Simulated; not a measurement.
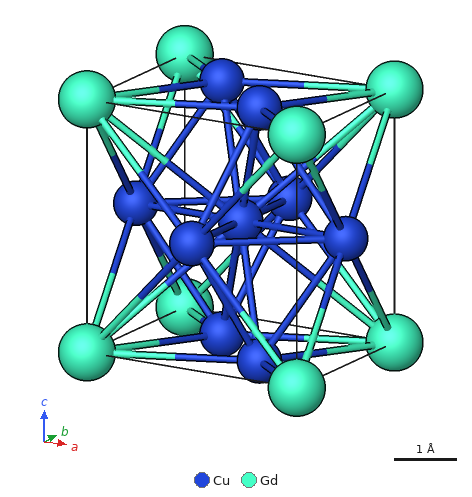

Structure drawing (ball-and-stick), viewed slightly off an axis. Thin lines show the conventional unit cell, with boundary atoms drawn in all their periodic places.

Cell constants: a = 5.09 Å, b = 5.09 Å, c = 4.15 Å, α = 90.00°, β = 90.00°, γ = 120.00°.

Question: What is the chemical formula?

Answer: GdCu₅. The cell holds 1 Gd, 5 Cu, counting shared atoms by their share.

Question: What space-group symmetry does the structure have?

Answer: P6/mmm (No. 191), with Cu on 2c, Cu on 3g and Gd on 1a.

Question: Give the prototype.

Answer: CaCu₅ type.

Question: Does the bonding give isolated units, chains, sheets or a framework?

Answer: The bonds build a three-dimensional framework.

Where the cell comes from: a structure as deposited in the Crystallography Open Database, scaled to 103.3 % of the listed volume. No relaxation was applied. It went into a calculation with the program.

The run behind this (6 atoms in its input) took 64 s of wall time on one thread (processor not recorded). The program was a development build.
